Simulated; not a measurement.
System: cubic perovskite-type CsCaF$_{3}$, space group Pm-3m (No. 221), 5 atoms in the cell.

```xyz
5
Lattice="4.5205 0.0000 0.0000 0.0000 4.5205 0.0000 0.0000 0.0000 4.5205" Properties=species:S:1:pos:R:3 pbc="T T T"
Cs    0.0000    0.0000    0.0000
Ca    2.2603    2.2603    2.2603
F     2.2603    2.2603    0.0000
F     2.2603    0.0000    2.2603
F     0.0000    2.2603    2.2603
```

Level of theory: PBEsol, built-in PAW, no spin polarisation, no spin-orbit coupling, 6×6×6 k mesh, 420 eV cutoff.

What will the band structure and density of states look like? The path is Γ–X–M–Γ–R–X|M–R.

The material is gapped. The gap along this path is 6.98 eV, from the valence-band top at R to the conduction-band bottom at Γ; the smallest direct gap, at Γ, is only slightly larger at 7.01 eV. At M the top valence band lies only 0.01 eV lower. Three bands meet at the valence-band top at R: it is triply degenerate (spin aside). The top valence band spans 0.3 eV and the lowest conduction band 2.1 eV; the flat valence band points to heavy, poorly mobile holes. The direct gaps are 8.86 eV at R, 8.88 eV at X and 7.01 eV at Γ.

The PAW data sets were made with another functional. LDA, GGA and most meta-GGA functionals understate gaps. The cell comes from a database of computed structures, and whether it is the stable form of this composition wasn't checked.

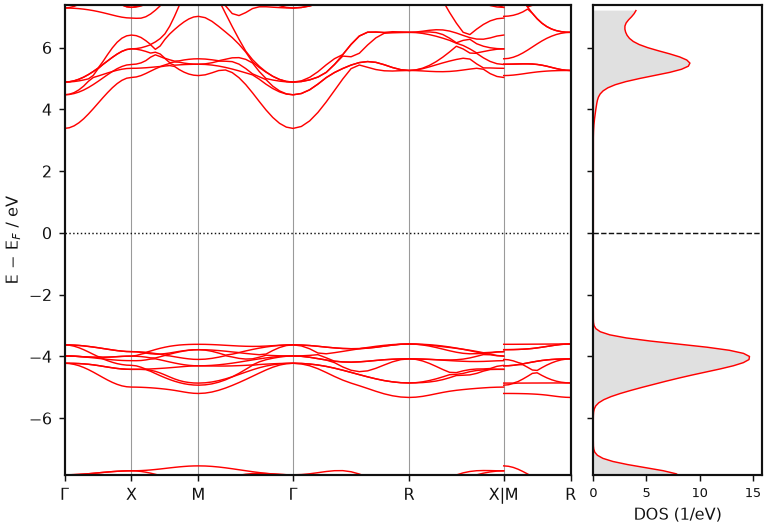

Band structure and density of states. Energies are counted from the Fermi level. The DOS curve is built from the levels of the k mesh with Gaussians 0.55 eV wide, which also blur the band edges; ripples of that width can come from the mesh.

The PBEsol band structure behind this (5 atoms in its input) took 1.4 s of wall time on 2 threads of AMD EPYC 9R45 (Zen 5), with a peak memory of 0.48 GiB. Command: `dft run input.yaml --threads 2 --pin off --max-ram 5632MiB --backend cpu --events-out ev --progress --plain --runs-dir out`. The host was shared, and the program was a development build.
